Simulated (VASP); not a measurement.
System: wurtzite GaAs, space group P6_3mc, 4 atoms in the cell.

Space group P6_3mc (No. 186). a = 3.991 Å, b = 3.991 Å, c = 6.580 Å, α = 90.00°, β = 90.00°, γ = 120.00°
```tsv
atom	site	symmetry	x	y	z
Ga	2b	3m.	0.3333	0.6667	0.0000
As	2b	3m.	0.3333	0.6667	0.3740
```

Computed with VASP 6.6.1: r2SCAN, VASP PAW PBE potentials, release 64 (Ga_d, As), no spin polarisation, no spin-orbit coupling, 12×12×6 k mesh, 520 eV cutoff, Gaussian smearing of 0.02 eV.

Predict the main features of the band structure and density of states. The path is Γ–M–K–Γ–A–L–H–A|L–M|K–H.

The bands leave a gap. The gap along this path is 0.97 eV and direct: both edges lie at Γ. Two bands meet at the valence-band top at Γ: it is doubly degenerate (spin aside). The next level lies only 0.19 eV lower. The direct gaps are 3.76 eV at L, 4.23 eV at H and 5.39 eV at K. Within the window shown, the tallest peak of the filled states lies 2.0 eV under the valence-band top, at about 3.2 states per eV and cell.

The PAW data sets were made with another functional. Spin-orbit coupling is left out, which matters for As. LDA, GGA and most meta-GGA functionals understate gaps. The usual form of GaAs is zincblende. The cell was derived from a database entry in an earlier step, so it needn't be the measured one.

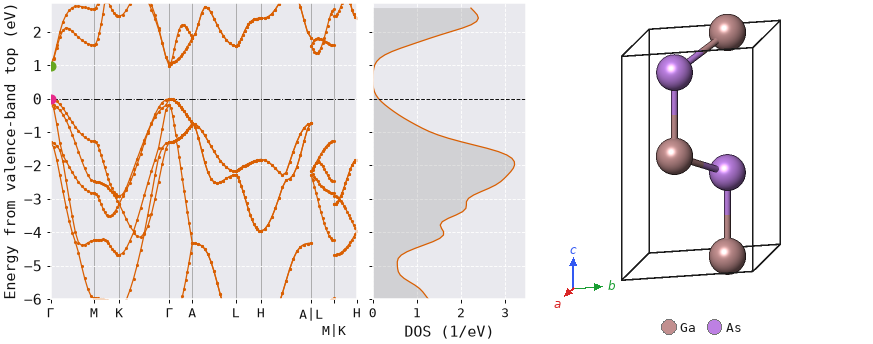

Band structure and density of states, beside the structure. Energies are counted from the top of the valence band. The DOS curve is built from the levels of the k mesh with Gaussians 0.55 eV wide, which also blur the band edges; ripples of that width can come from the mesh.

Run time: the r2SCAN band structure behind this (4 atoms in its input) took 19 min of wall time on one MPI rank of Intel Xeon 6975P-C (Granite Rapids). The command was `mpirun -np 1 vasp_std > vasp.out`. The host was shared with other jobs, which can slow a run.
